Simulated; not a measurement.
**Geometry relaxation, with input and output: Al4N5 (part 5 of 5)**

Continued. System: Al4N5 (slab, 9 atoms in the cell). Method: DFT LDA, scalar-relativistic, plane waves, PAW, PAW set soft_1, spin-polarised; cutoff 420 eV, 9×9×1 k-mesh, Gaussian smearing of 0.05 eV, collinear spins. The structure derives from an entry of the Crystallography Open Database. The input holds or restrains some coordinates.

**Trajectory as extended XYZ (Å, eV, eV/Å), 4 frames, from step=1 to step=4**
```
9
Lattice="3.0887 0.0000 0.0000 -1.5443 2.6749 0.0000 0.0000 0.0000 23.4417" Properties=species:S:1:pos:R:3:forces:R:3 step=1 energy=-3926.47323
N     0.0000    1.7832    4.0000    0.0000   0.0000   2.2560
Al    1.5443    0.8916    4.5833    0.0000   0.0000  -2.8403
N     1.5443    0.8916    6.4715    0.0000   0.0000   1.8342
Al    0.0000    1.7832    7.0549    0.0000   0.0000  -1.2251
N     0.0000    1.7832    8.9963    0.0000   0.0000  -0.2951
Al    1.5443    0.8916    9.4742    0.0000   0.0000   0.4032
N     1.5443    0.8916   11.4366    0.0000   0.0000  -6.2515
Al    0.0000    1.7832   11.9417    0.0000   0.0000   4.3591
N     0.0000    3.5665   12.8846    0.0000   0.0000   1.7600
9
Lattice="3.0887 0.0000 0.0000 -1.5443 2.6749 0.0000 0.0000 0.0000 23.4417" Properties=species:S:1:pos:R:3:forces:R:3 step=2 energy=-3926.50781
N     0.0000    1.7832    4.0000    0.0000   0.0000   2.2561
Al    1.5443    0.8916    4.5833    0.0000   0.0000  -2.8408
N     1.5443    0.8916    6.4715    0.0000   0.0000   1.8362
Al    0.0000    1.7832    7.0549    0.0000   0.0000  -1.2256
N     0.0000    1.7832    8.9963    0.0000   0.0000  -0.2902
Al    1.5443    0.8916    9.4742    0.0000   0.0000   0.4017
N     1.5443    0.8916   11.4366    0.0000   0.0000  -5.6841
Al    0.0000    1.7832   11.9417    0.0000   0.0000   4.4257
N     0.0000    3.5665   12.9087    0.0000   0.0000   1.1217
9
Lattice="3.0887 0.0000 0.0000 -1.5443 2.6749 0.0000 0.0000 0.0000 23.4417" Properties=species:S:1:pos:R:3:forces:R:3 step=3 energy=-3926.53456
N     0.0000    1.7832    4.0000    0.0000   0.0000   2.2572
Al    1.5443    0.8916    4.5833    0.0000   0.0000  -2.8430
N     1.5443    0.8916    6.4715    0.0000   0.0000   1.8398
Al    0.0000    1.7832    7.0549    0.0000   0.0000  -1.2272
N     0.0000    1.7832    8.9963    0.0000   0.0000  -0.2811
Al    1.5443    0.8916    9.4742    0.0000   0.0000   0.3994
N     1.5443    0.8916   11.4366    0.0000   0.0000  -4.8129
Al    0.0000    1.7832   11.9417    0.0000   0.0000   4.5299
N     0.0000    3.5665   12.9522    0.0000   0.0000   0.1386
9
Lattice="3.0887 0.0000 0.0000 -1.5443 2.6749 0.0000 0.0000 0.0000 23.4417" Properties=species:S:1:pos:R:3:forces:R:3 step=4 energy=-3926.53503
N     0.0000    1.7832    4.0000    0.0000   0.0000   2.2574
Al    1.5443    0.8916    4.5833    0.0000   0.0000  -2.8435
N     1.5443    0.8916    6.4715    0.0000   0.0000   1.8407
Al    0.0000    1.7832    7.0549    0.0000   0.0000  -1.2278
N     0.0000    1.7832    8.9963    0.0000   0.0000  -0.2795
Al    1.5443    0.8916    9.4742    0.0000   0.0000   0.3989
N     1.5443    0.8916   11.4366    0.0000   0.0000  -4.6915
Al    0.0000    1.7832   11.9417    0.0000   0.0000   4.5447
N     0.0000    3.5665   12.9591    0.0000   0.0000   0.0011
```

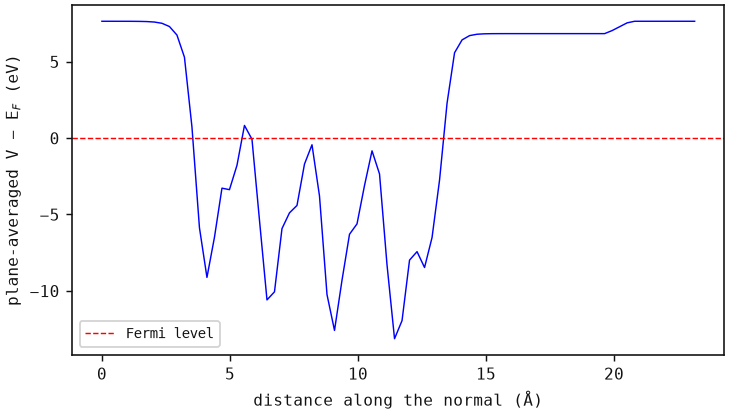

*Plane average of the electrostatic potential energy of an electron across the cell, from the Fermi level.*

The vacuum level lies 6.84 eV above the Fermi level on the upper side and 7.65 eV on the lower.

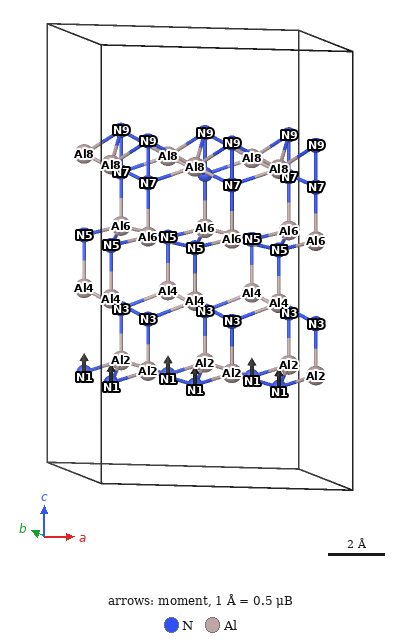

*Magnetic moments of the sites as black arrows (ball-and-stick view of the 3 × 2 repeat of the cell, with the vacuum cut short, seen slightly off an axis; atoms are numbered from 1 in the order of the input); small moments hardly show. The run is collinear, so the axis drawn is arbitrary.*

Site moments: N1 (0.35 μB). They are counted near the atoms and needn't add up to the moment of the cell.

The run was set up as follows.

**Input**
```yaml
crystal:
  lattice:
    - [3.0886572978, 0.0, 0.0]
    - [-1.5443286489, 2.6748556835, 0.0]
    - [0.0, 0.0, 23.441742346]
  atoms:
    - { symbol: "N", position: [0.3333333333, 0.6666666667, 0.1706357804] }
    - { symbol: Al, position: [0.6666666667, 0.3333333333, 0.1955203112] }
    - { symbol: "N", position: [0.6666666667, 0.3333333333, 0.2760679086] }
    - { symbol: Al, position: [0.3333333333, 0.6666666667, 0.3009524394] }
    - { symbol: "N", position: [0.3333333333, 0.6666666667, 0.3837737194] }
    - { symbol: Al, position: [0.6666666667, 0.3333333333, 0.4041582755] }
    - { symbol: "N", position: [0.6666666667, 0.3333333333, 0.4878740814] }
    - { symbol: Al, position: [0.3333333333, 0.6666666667, 0.5094221312] }
    - { symbol: "N", position: [0.6666666667, 1.3333333333, 0.5496413836], spin: 3.0 }
basis:
  ecutwfc: 420
kpoints:
  mp_grid: { grid: [9, 9, 1] }
hamiltonian:
  xc: lda
  pseudopotentials: { kind: paw, paw: { folder: soft_1 } }
scf:
  occupations: { method: gaussian, width: 0.05 }
output:
  forces: true
  eigenvalues: true
  populations: true
magnetization:
  spin_polarized: true
relax:
  adjacent_minimum: "off"
  f_tol: 0.025
  max_steps: 16
  constraints: [{ sites: [0, 1, 2, 3, 4, 5, 6, 7] }, { sites: [8], fix: xy }]
efield:
  axis: 3
  dipole_correction: true
  ramp_width: 0.04
```

Run as:
```bash
dft run input.yaml --threads 1 --pin off --max-ram 3072MiB --backend cpu --events-out ev --progress --plain --runs-dir out
```

**Key numbers**

| quantity | value |
| --- | --- |
| outcome | converged under the restraints of the input |
| electrons treated | 37 |
| free energy | −3926.5350 eV |
| work function, top face | 6.84 eV |
| work function, bottom face | 7.65 eV |
| Fermi energy | 0.104 eV |
| gap on the k-point mesh | none (metallic) |
| net moment of the cell | 0.55 μB |
| integrated absolute moment | 0.58 μB |
| final volume | 193.67 Å³ |
| work function (upper face) | 6.84 eV |
| largest force (length of the vector) at the end, held atoms and coordinates included | 4.691 eV/Å |
| hardware | 1 thread of Arm Neoverse V2, 24 GiB of memory available, shared host |
| wall time | 1.8 min |
| peak memory | 0.41 GiB |

**Remarks**

The electronic state found may not be the lowest one. Notes on the run: a screening estimate came out negative during mixing; the PAW datasets were made with another functional.
